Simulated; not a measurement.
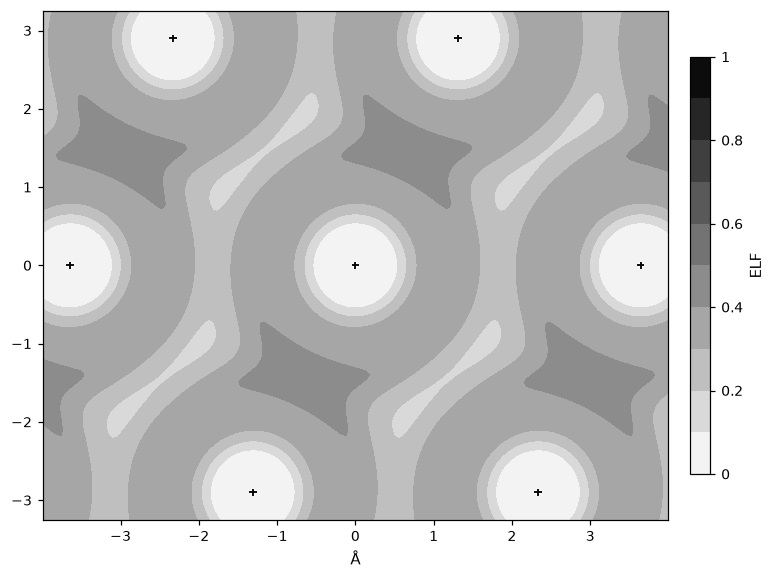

The ELF on a plane through atoms (crosses mark nuclei in the plane).

Theory: DFT r2SCAN, scalar-relativistic, plane waves, PAW.

Candidates:
A. TiGe$_{2}$, a = 5.03 Å, b = 8.62 Å, c = 8.75 Å, α = 90.00°, β = 90.00°, γ = 90.00°. Space group Fddd; computed without spin polarisation.
B. Sn, a = 4.37 Å, b = 4.63 Å, c = 5.83 Å, α = 90.00°, β = 90.00°, γ = 90.00°. Space group Fmmm; changed on purpose from its base cell (strain +0.0562 x Voigt [0, 0, 0, 0, 0, 1], atoms carried along); computed pressure about −3 GPa in this cell.
C. Ge, a = 2.88 Å, b = 5.36 Å, c = 2.62 Å, α = 90.00°, β = 90.00°, γ = 90.00°. Space group Cmmm; a structure from a database of computed crystals, not necessarily the ambient phase; changed on purpose from its base cell (strain +0.030 along x and y, -0.030 along z, atoms carried along); computed pressure about −4 GPa in this cell.

> Which system is this?

Candidate B: Sn on the (111) plane of the conventional cell, which holds Sn. Sn–Sn (3.18 Å): the ELF is about 0.45 at the midpoint.

Wall times: r2SCAN single point (2 runs), 17 to 27 s each on one thread of Intel Xeon 6975P-C (Granite Rapids); r2SCAN cell relaxation (6 atoms), 11 min on one thread of Arm Neoverse V1. Each time covers all that its run computed. The hosts were shared, and the program was a development build.
